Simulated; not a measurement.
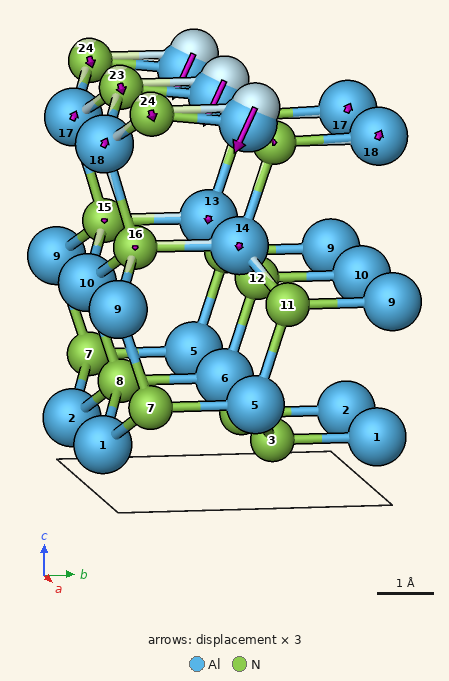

This is a constrained relaxation of a slab of composition AlN (cut from the P6_3mc phase). The starting structure is drawn faded, the final one solid; purple arrows show the displacements, 3 times their true length.

The picture is a ball-and-stick view of the cell of the calculation, outlined in the plane, without the vacuum (origin shifted), seen slightly off an axis.

Case: clean slab, lower planes held. The slab is the (1 0 0) face of AlN. 12 atoms are held fixed.

The calculation used DFT PBE, scalar-relativistic, plane waves, PAW. (plane-wave cutoff 420 eV; k-point mesh 3 × 3 × 1; occupations gaussian; smearing width 0.05 eV; no spin polarisation; dipole correction; atoms relaxed in a fixed cell; force threshold 0.03 eV/Å; at most 70 steps)

Q: What happened in the run?

A: After 5 geometry steps the energy has fallen by 1.071 eV per cell of the calculation. Largest force component left free by the constraints: 1.9 eV/Å at the start, 0.0055 eV/Å at the end. The largest moves, 0.31 Å, are those of Al atoms. Largest moves by element: Al 0.31 Å, N 0.08 Å. The lattice vectors keep their values. Some distances before and after: Al–N 1.915 → 1.773 Å, Al–N 1.902 → 1.984 Å, Al–N 1.902 → 1.840 Å, Al–N 1.902 → 1.881 Å. Bond angles that change, for instance: Al–N–Al 110.7° → 100.7°, N–Al–N 108.2° → 116.5°, Al–N–Al 110.7° → 116.6°. Cost: 93 s on 2 threads of Arm Neoverse V1, with other jobs on the host, peak memory 0.91 GiB.
